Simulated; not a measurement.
Cu2O: geometry relaxation (part 3 of 3)

The same run, continued: Cu2O (slab, 24 atoms in the cell); DFT PBE, scalar-relativistic, plane waves, PAW, PAW set soft_1, no spin polarisation; cutoff 420 eV, 2×1×1 k-mesh, Fermi–Dirac smearing of 0.02 eV. The structure derives from an entry of the Crystallography Open Database. The input holds or restrains some coordinates. It belongs to a series of runs on one base structure; here: start relaxed.

Geometry of the input (Å; fractional positions):
```
6.0366  0.0000  0.0000
0.0000  8.5370  0.0000
0.0000  0.0000  17.5274
Cu 0.0000  0.3750  0.1432
Cu 0.2500  0.1250  0.0571
Cu 0.5000  0.3750  0.1432
Cu 0.7500  0.1250  0.0571
O  0.0000  0.0000  0.0571
O  0.5000  0.2500  0.0571
Cu 0.5000  0.3750  0.3154
Cu 0.7500  0.1250  0.2293
Cu 0.0000  0.3750  0.3154
Cu 0.2500  0.1250  0.2293
O  0.5000  0.0000  0.2293
O  0.0000  0.2500  0.2293
Cu 0.0000  0.8750  0.1432
Cu 0.2500  0.6250  0.0571
Cu 0.5000  0.8750  0.1432
Cu 0.7500  0.6250  0.0571
O  0.0000  0.5000  0.0571
O  0.5000  0.7500  0.0571
Cu 0.5000  0.8750  0.3154
Cu 0.7500  0.6250  0.2293
Cu 0.0000  0.8750  0.3154
Cu 0.2500  0.6250  0.2293
O  0.5000  0.5000  0.2293
O  0.0000  0.7500  0.2293
```

Trajectory as extended XYZ (Å, eV, eV/Å), 5 frames, from step=1 to step=5
```
24
Lattice="6.0366 0.0000 0.0000 0.0000 8.5370 0.0000 0.0000 0.0000 17.5274" Properties=species:S:1:pos:R:3:forces:R:3 step=1 energy=-110524.22392
Cu    0.0000    3.2014    2.5091    0.0000   0.4725  -0.8902
Cu    1.5091    1.0671    1.0000    0.0000   0.0000   0.5182
Cu    3.0183    3.2014    2.5091    0.0000  -0.4725  -0.8902
Cu    4.5274    1.0671    1.0000    0.0000   0.0000   0.5182
O     0.0000    0.0000    1.0000    0.0000   0.3899   0.0280
O     3.0183    2.1343    1.0000    0.0000  -0.3899   0.0280
Cu    3.0183    3.2014    5.5274    0.0000  -0.5545   0.1048
Cu    4.5274    1.0671    4.0183    0.0000   0.0000   0.1523
Cu    0.0000    3.2014    5.5274    0.0000   0.5545   0.1048
Cu    1.5091    1.0671    4.0183    0.0000   0.0000   0.1523
O     3.0183    0.0000    4.0183    0.0000   0.3081   0.0870
O     0.0000    2.1343    4.0183    0.0000  -0.3081   0.0870
Cu    0.0000    7.4699    2.5091    0.0000   0.4725  -0.8902
Cu    1.5091    5.3356    1.0000    0.0000   0.0000   0.5182
Cu    3.0183    7.4699    2.5091    0.0000  -0.4725  -0.8902
Cu    4.5274    5.3356    1.0000    0.0000   0.0000   0.5182
O     0.0000    4.2685    1.0000    0.0000   0.3899   0.0280
O     3.0183    6.4028    1.0000    0.0000  -0.3899   0.0280
Cu    3.0183    7.4699    5.5274    0.0000  -0.5545   0.1048
Cu    4.5274    5.3356    4.0183    0.0000   0.0000   0.1523
Cu    0.0000    7.4699    5.5274    0.0000   0.5545   0.1048
Cu    1.5091    5.3356    4.0183    0.0000   0.0000   0.1523
O     3.0183    4.2685    4.0183    0.0000   0.3081   0.0870
O     0.0000    6.4028    4.0183    0.0000  -0.3081   0.0870
24
Lattice="6.0366 0.0000 0.0000 0.0000 8.5370 0.0000 0.0000 0.0000 17.5274" Properties=species:S:1:pos:R:3:forces:R:3 step=2 energy=-110524.58551
Cu    0.0000    3.1845    2.4775    0.0000   0.3201  -0.5828
Cu    1.5091    1.0671    1.0000    0.0000   0.0000   0.5206
Cu    3.0183    3.2182    2.4775    0.0000  -0.3201  -0.5828
Cu    4.5274    1.0671    1.0000    0.0000   0.0000   0.5206
O     0.0000    0.0000    1.0000    0.0000   0.4683  -0.1460
O     3.0183    2.1343    1.0000    0.0000  -0.4683  -0.1460
Cu    3.0183    3.0596    5.4495    0.0000  -0.4606  -0.0840
Cu    4.5274    1.0671    4.0488    0.0000   0.0000   0.1669
Cu    0.0000    3.3431    5.4495    0.0000   0.4606  -0.0840
Cu    1.5091    1.0671    4.0488    0.0000   0.0000   0.1669
O     3.0183   -0.0110    4.0200    0.0000   0.3031   0.1247
O     0.0000    2.1452    4.0200    0.0000  -0.3031   0.1247
Cu    0.0000    7.4530    2.4775    0.0000   0.3201  -0.5828
Cu    1.5091    5.3356    1.0000    0.0000   0.0000   0.5206
Cu    3.0183    7.4867    2.4775    0.0000  -0.3201  -0.5828
Cu    4.5274    5.3356    1.0000    0.0000   0.0000   0.5206
O     0.0000    4.2685    1.0000    0.0000   0.4683  -0.1460
O     3.0183    6.4028    1.0000    0.0000  -0.4683  -0.1460
Cu    3.0183    7.3281    5.4495    0.0000  -0.4606  -0.0840
Cu    4.5274    5.3356    4.0488    0.0000   0.0000   0.1669
Cu    0.0000    7.6116    5.4495    0.0000   0.4606  -0.0840
Cu    1.5091    5.3356    4.0488    0.0000   0.0000   0.1669
O     3.0183    4.2575    4.0200    0.0000   0.3031   0.1247
O     0.0000    6.4137    4.0200    0.0000  -0.3031   0.1247
24
Lattice="6.0366 0.0000 0.0000 0.0000 8.5370 0.0000 0.0000 0.0000 17.5274" Properties=species:S:1:pos:R:3:forces:R:3 step=3 energy=-110524.96483
Cu    0.0000    3.1690    2.4427    0.0000   0.0665  -0.1288
Cu    1.5091    1.0671    1.0000    0.0000   0.0000   0.5121
Cu    3.0183    3.2338    2.4427    0.0000  -0.0665  -0.1288
Cu    4.5274    1.0671    1.0000    0.0000   0.0000   0.5121
O     0.0000    0.0000    1.0000    0.0000   0.5944  -0.3628
O     3.0183    2.1343    1.0000    0.0000  -0.5944  -0.3628
Cu    3.0183    2.8941    5.3451    0.0000  -0.2162  -0.2654
Cu    4.5274    1.0671    4.0990    0.0000   0.0000   0.0867
Cu    0.0000    3.5086    5.3451    0.0000   0.2162  -0.2654
Cu    1.5091    1.0671    4.0990    0.0000   0.0000   0.0867
O     3.0183   -0.0137    4.0266    0.0000   0.1097   0.1583
O     0.0000    2.1480    4.0266    0.0000  -0.1097   0.1583
Cu    0.0000    7.4375    2.4427    0.0000   0.0665  -0.1288
Cu    1.5091    5.3356    1.0000    0.0000   0.0000   0.5121
Cu    3.0183    7.5023    2.4427    0.0000  -0.0665  -0.1288
Cu    4.5274    5.3356    1.0000    0.0000   0.0000   0.5121
O     0.0000    4.2685    1.0000    0.0000   0.5944  -0.3628
O     3.0183    6.4028    1.0000    0.0000  -0.5944  -0.3628
Cu    3.0183    7.1626    5.3451    0.0000  -0.2162  -0.2654
Cu    4.5274    5.3356    4.0990    0.0000   0.0000   0.0867
Cu    0.0000    7.7771    5.3451    0.0000   0.2162  -0.2654
Cu    1.5091    5.3356    4.0990    0.0000   0.0000   0.0867
O     3.0183    4.2548    4.0266    0.0000   0.1097   0.1583
O     0.0000    6.4165    4.0266    0.0000  -0.1097   0.1583
24
Lattice="6.0366 0.0000 0.0000 0.0000 8.5370 0.0000 0.0000 0.0000 17.5274" Properties=species:S:1:pos:R:3:forces:R:3 step=4 energy=-110525.13570
Cu    0.0000    3.1540    2.4290    0.0000   0.0237  -0.0128
Cu    1.5091    1.0671    1.0000    0.0000   0.0000   0.4958
Cu    3.0183    3.2488    2.4290    0.0000  -0.0237  -0.0128
Cu    4.5274    1.0671    1.0000    0.0000   0.0000   0.4958
O     0.0000    0.0000    1.0000    0.0000   0.6135  -0.3928
O     3.0183    2.1343    1.0000    0.0000  -0.6135  -0.3928
Cu    3.0183    2.7600    5.2093    0.0000   0.0959  -0.1365
Cu    4.5274    1.0671    4.1324    0.0000   0.0000  -0.1144
Cu    0.0000    3.6427    5.2093    0.0000  -0.0959  -0.1365
Cu    1.5091    1.0671    4.1324    0.0000   0.0000  -0.1144
O     3.0183   -0.0063    4.0347    0.0000  -0.0200   0.1613
O     0.0000    2.1405    4.0347    0.0000   0.0200   0.1613
Cu    0.0000    7.4225    2.4290    0.0000   0.0237  -0.0128
Cu    1.5091    5.3356    1.0000    0.0000   0.0000   0.4958
Cu    3.0183    7.5173    2.4290    0.0000  -0.0237  -0.0128
Cu    4.5274    5.3356    1.0000    0.0000   0.0000   0.4958
O     0.0000    4.2685    1.0000    0.0000   0.6135  -0.3928
O     3.0183    6.4028    1.0000    0.0000  -0.6135  -0.3928
Cu    3.0183    7.0285    5.2093    0.0000   0.0959  -0.1365
Cu    4.5274    5.3356    4.1324    0.0000   0.0000  -0.1144
Cu    0.0000    7.9112    5.2093    0.0000  -0.0959  -0.1365
Cu    1.5091    5.3356    4.1324    0.0000   0.0000  -0.1144
O     3.0183    4.2622    4.0347    0.0000  -0.0200   0.1613
O     0.0000    6.4090    4.0347    0.0000   0.0200   0.1613
24
Lattice="6.0366 0.0000 0.0000 0.0000 8.5370 0.0000 0.0000 0.0000 17.5274" Properties=species:S:1:pos:R:3:forces:R:3 step=5 energy=-110525.16621
Cu    0.0000    3.1792    2.4397    0.0000  -0.0315  -0.0514
Cu    1.5091    1.0671    1.0000    0.0000   0.0000   0.4662
Cu    3.0183    3.2235    2.4397    0.0000   0.0315  -0.0514
Cu    4.5274    1.0671    1.0000    0.0000   0.0000   0.4662
O     0.0000    0.0000    1.0000    0.0000   0.6834  -0.4583
O     3.0183    2.1343    1.0000    0.0000  -0.6834  -0.4583
Cu    3.0183    2.7441    5.1319    0.0000  -0.0276   0.0176
Cu    4.5274    1.0671    4.0538    0.0000   0.0000  -0.0321
Cu    0.0000    3.6587    5.1319    0.0000   0.0276   0.0176
Cu    1.5091    1.0671    4.0538    0.0000   0.0000  -0.0321
O     3.0183    0.0018    4.0193    0.0000  -0.0129   0.0579
O     0.0000    2.1325    4.0193    0.0000   0.0129   0.0579
Cu    0.0000    7.4477    2.4397    0.0000  -0.0315  -0.0514
Cu    1.5091    5.3356    1.0000    0.0000   0.0000   0.4662
Cu    3.0183    7.4920    2.4397    0.0000   0.0315  -0.0514
Cu    4.5274    5.3356    1.0000    0.0000   0.0000   0.4662
O     0.0000    4.2685    1.0000    0.0000   0.6834  -0.4583
O     3.0183    6.4028    1.0000    0.0000  -0.6834  -0.4583
Cu    3.0183    7.0126    5.1319    0.0000  -0.0276   0.0176
Cu    4.5274    5.3356    4.0538    0.0000   0.0000  -0.0321
Cu    0.0000    7.9272    5.1319    0.0000   0.0276   0.0176
Cu    1.5091    5.3356    4.0538    0.0000   0.0000  -0.0321
O     3.0183    4.2703    4.0193    0.0000  -0.0129   0.0579
O     0.0000    6.4010    4.0193    0.0000   0.0129   0.0579
```

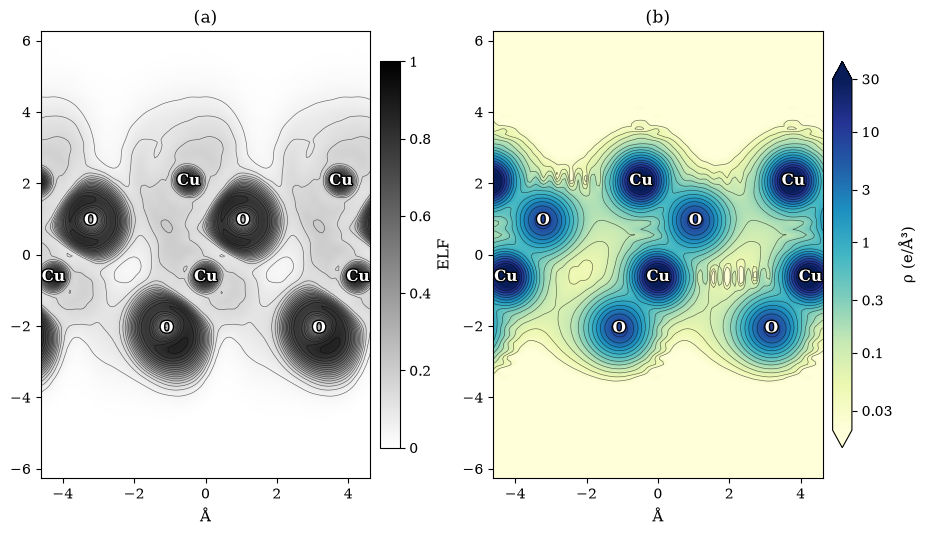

Fig. 1: (a) ELF; (b) valence charge density (pseudo) on the (100) plane of the calculation cell, a cut from vacuum to vacuum. The section cuts through Cu and O sites. Cu–O (1.81 Å): ρ at the midpoint is about 0.92 e/Å³; the ELF is about 0.25 at the midpoint. Cu–O (1.89 Å): ρ at the midpoint is about 0.71 e/Å³; the ELF is about 0.20 at the midpoint. The density dies away to nearly zero in the vacuum. The strong features right at Cu lie inside the PAW spheres (semicore, d or f shells) and say nothing about bonding. In a PAW calculation such maps are meaningful between the atoms, not at the nuclei.

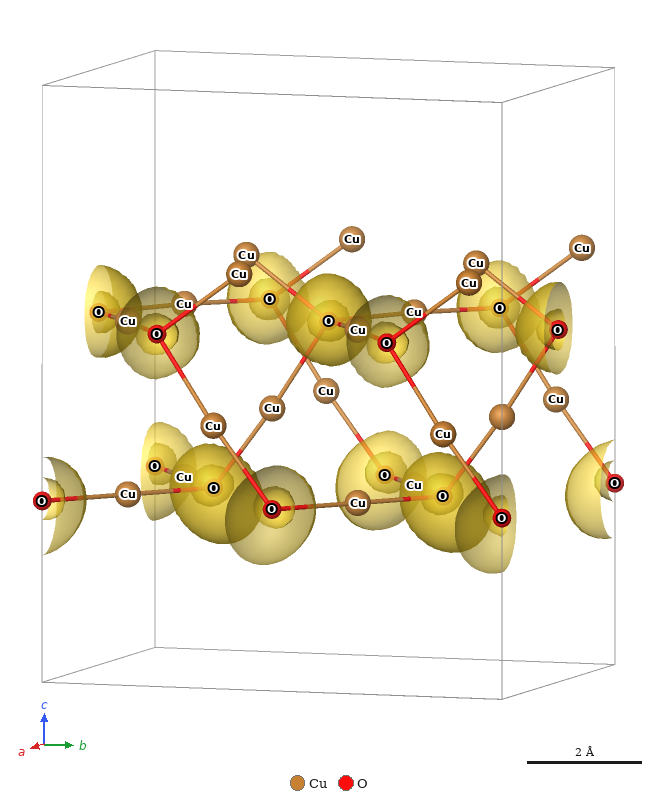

Fig. 2: Isosurface of the electron localisation function at 0.7 (yellow), seen slightly off an axis. Only the valence region is drawn (cores and ρ < 0.01 e/Å³ removed). Sticks mark near contacts. Along the contacts the grid gives the following. Cu–O (1.81 Å): the ELF is about 0.25 at the midpoint. Cu–O (1.85 Å): the ELF is about 0.25 at the midpoint.

Cost: the PBE relaxation behind this (24 atoms in its input) took 31 s of wall time on 4 threads of AMD EPYC 7B13 (Zen 3), with a peak memory of 2 GiB. The command was `dft run input.yaml --threads 4 --pin off --max-ram 10240MiB --backend cpu --events-out ev --progress --plain --runs-dir out`. The host was shared, so the time is rough. The program was a development build.
